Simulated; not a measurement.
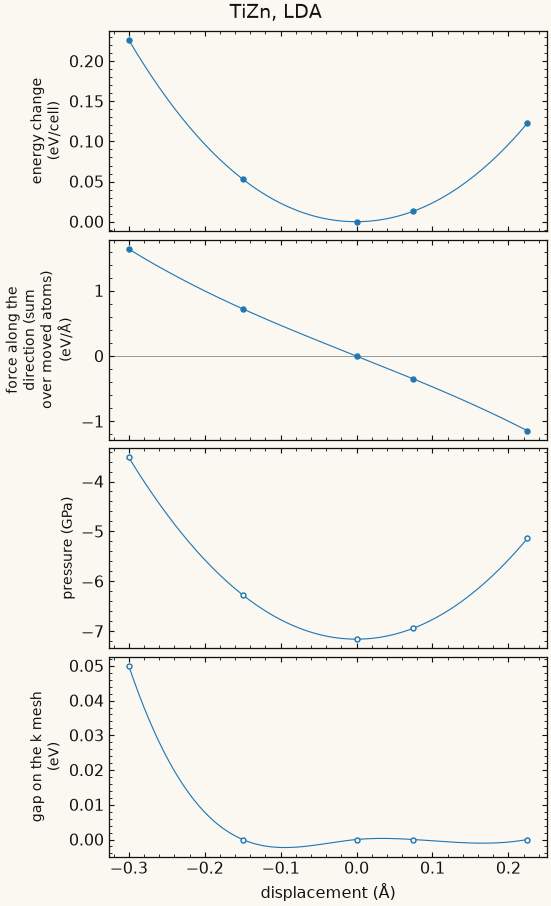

How it was computed, with an electronic-structure code: all atoms of one element of a crystal moved along a line, all else fixed, by plane-wave density functional theory with PAW datasets, free energies less that of the undisturbed cell, pressure positive in compression; scalar-relativistic. Level: LDA, no spin polarisation.

wave cutoff 420 eV; k mesh 16×16×16; occupations Gaussian; smearing width 0.15 eV; k shift (0, 0, 0) (mesh steps); start as given; moved element Zn; direction (−0.5774, −0.5774, −0.5774) (Cartesian unit vector).

Structure:
```xyz
2
Lattice="3.1237 0.0000 0.0000 0.0000 3.1237 0.0000 0.0000 0.0000 3.1237" Properties=species:S:1:pos:R:3 pbc="T T T"
Ti    1.5619    1.5619    1.5619
Zn    0.0000    0.0000    0.0000
```

Figure. Energy change, force along the direction (sum over moved atoms), pressure and gap on the k mesh against displacement for TiZn, space group Pm-3m (No. 221).

The energy rises on both sides of the starting structure, which is therefore the lowest of these points. The energy change is 0.2264 eV/cell at displacement −0.300 Å and 0.1227 eV/cell at 0.225 Å; the lowest computed point is at displacement 0.000 Å (0.0000 eV/cell). The force along the direction (sum over moved atoms) falls from 1.64 eV/Å at displacement −0.300 Å to −1.14 eV/Å at 0.225 Å, and changes sign near 0.00 Å. The pressure goes from −3.518 GPa at displacement −0.300 Å to −5.141 GPa at 0.225 Å, not monotonically, with a low of −7.157 GPa at 0.000 Å. The gap on the k mesh is closed at 4 of the 5 points and is largest, 0.05 eV, at −0.300 Å.

Caveats: reference crystal is not relaxed.

Cost: 5 of the runs behind this (LDA single point; inputs of 2 atoms) took 3.7 to 20 s of wall time each (median 18 s), on one thread (processor not recorded). The program was a development build.
